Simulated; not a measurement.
Ti2InC

```
CELL_PARAMETERS angstrom
3.13591 0.00000 0.00000
-1.56795 2.71577 0.00000
0.00000 0.00000 14.19414
ATOMIC_POSITIONS crystal
Ti 0.66667 0.33333 0.57775
Ti 0.66667 0.33333 0.92225
Ti 0.33333 0.66667 0.07775
Ti 0.33333 0.66667 0.42225
In 0.66667 0.33333 0.25000
In 0.33333 0.66667 0.75000
C 0.00000 0.00000 0.50000
C 0.00000 0.00000 0.00000
```

Space group P6₃/mmc; a structure from a database of computed crystals, not necessarily the ambient phase; changed on purpose from its base cell (volume × 1.03, shape and atoms relaxed); computed pressure about −4 GPa in this cell; computed without spin polarisation.

Level of theory: DFT PBEsol, scalar-relativistic, plane waves, PAW.

In a PAW calculation such maps are meaningful between the atoms, not at the nuclei.

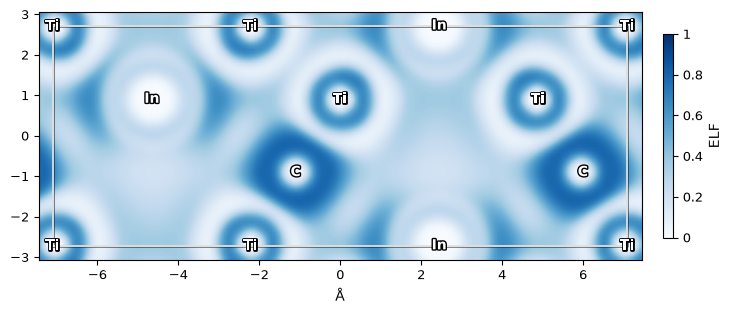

Figure 1. Electron localisation function on the (110) plane of the conventional cell.

> Interpret the plot.

The section cuts through Ti, In and C sites.
Ti–C (2.12 Å): the ELF peaks at about 0.80 in the valence shell of C, 0.7 Å from its nucleus, and is about 0.25 at the midpoint.
Ti–Ti (2.85 Å): the ELF is about 0.20 at the midpoint (no shared electron pair shows on this line).
Ti–In (3.04 Å): the ELF is about 0.40 at the midpoint.
The features right at Ti lie inside the PAW spheres, where the map follows smoothed inner orbitals and isn't to be read closely.

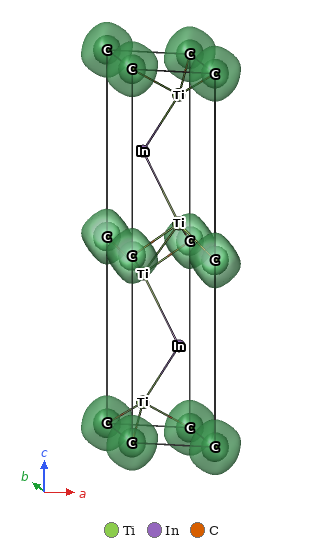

Figure 2. Isosurface of the ELF at 0.7 (green), seen slightly off an axis. Core shells and regions of very low density are left out. Sticks mark near contacts.

> Identify the bonds, lone pairs and shells in this picture.

The ELF exceeds this value in two regions wrapped around C (the valence shell of each), counted in one cell of 8 atoms. Regions shared between cells count once.

> Does the calculation make it a metal, or give it a gap?

It has no gap at the Fermi level in this calculation.

Cost: the PBEsol fixed-volume relaxation behind this (8 atoms in its input) took 92 s of wall time on 2 threads of Arm Neoverse V1, with a peak memory of 0.7 GiB. Command: `dft run input.yaml --threads 2 --pin off --max-ram 5120MiB --backend cpu --events-out ev --progress --plain --runs-dir out`. The host was shared, so the time is rough. The program was a development build.
